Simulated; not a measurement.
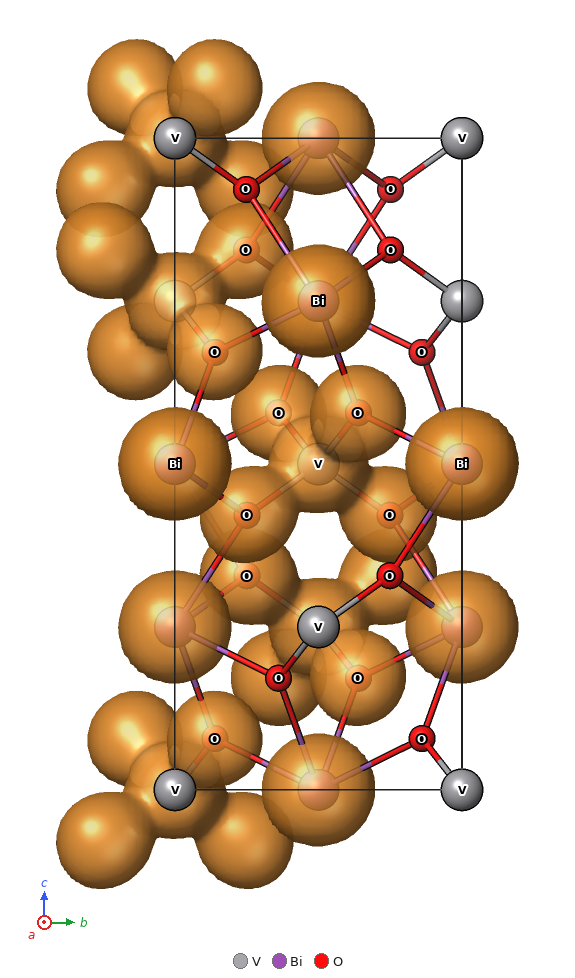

The picture shows: VBiO₄. Isosurface of the valence charge density (pseudo) at 0.6 e/Å³ (orange), seen along the a axis. Sticks mark near contacts.

Space group I4₁/a (the run itself found C2/c); computed without spin polarisation.

These are results of DFT r2SCAN, scalar-relativistic, plane waves, PAW, not measurements.

In a PAW calculation such maps are meaningful between the atoms, not at the nuclei.

How is the density connected at this value?

Answer. At this value the density breaks into separate islands; it holds about 80 % of the electrons treated as valence (semicore included). It bridges the sampled V–O (1.72 Å) contacts, where the density stays above the isovalue. It is pinched off along the sampled Bi–O (2.43 Å) and Bi–O (2.47 Å) contacts. On the grid the lowest density along these lines, outside the cores, is 1.3 e/Å³ (V–O, 1.72 Å), 0.35 e/Å³ (Bi–O, 2.43 Å) and 0.32 e/Å³ (Bi–O, 2.47 Å).

The r2SCAN single point behind this (12 atoms in its input) needed 88 s of wall time on 8 threads of Arm Neoverse V1, with a peak memory of 3 GiB. The host was shared, so the time is rough. The program was a development build.
